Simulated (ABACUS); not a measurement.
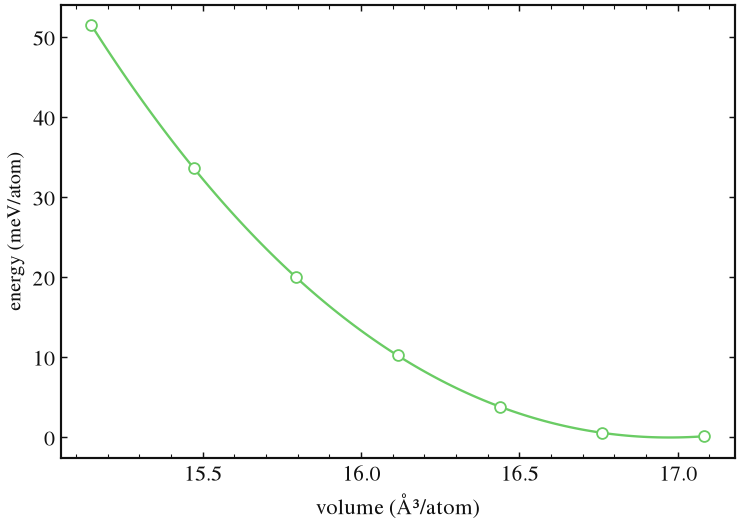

The plot gives the computed energy against volume.

Computed with ABACUS 3.10.1: DFT in plane waves or numerical atomic orbitals with pseudopotentials, no spin polarisation; energies at scaled volumes of the given cell, shape and fractions fixed, counted from the fit's minimum, third-order Birch-Murnaghan fit. Level: PBE.

> For which of these solids was it computed?
A. Al, Im-3m (No. 229)
B. YSe, Fm-3m (No. 225)
C. Ge, I4_1/amd (No. 141)
D. Ir, Fm-3m (No. 225)

A, Al: energy from 0.16 meV/atom to 51.50 meV/atom, V0 16.97 Å³/atom, B0 69.4 GPa. The others give: YSe, energy from −0.07 meV/atom to 66.95 meV/atom, V0 24.13 Å³/atom, B0 78.7 GPa; Ir, energy from 4 meV/atom to 164 meV/atom, V0 14.57 Å³/atom, B0 346 GPa; Ge, energy from 0.25 meV/atom to 58.06 meV/atom, V0 19.48 Å³/atom, B0 68.4 GPa.

For Al, limits of the calculation: home made orbitals.

For Ge, limits of the calculation: home made orbitals; shape and atomic fractions are frozen while scaling, which makes layered, chain and framework solids too stiff.

For Ir, limits of the calculation: home made orbitals.

For YSe, limits of the calculation: home made orbitals.

Time and hardware: 26 timed runs behind this (PBE equation of state) took 2.7 to 45 s of wall time each (median 5.5 s), on 4 MPI ranks of AMD EPYC 7B13 (Zen 3) or Intel Xeon Platinum 8488C (Sapphire Rapids). Launch command: `OMP_NUM_THREADS=1 mpirun -np 4 abacus > log`. The hosts were shared with other jobs, which can slow a run.
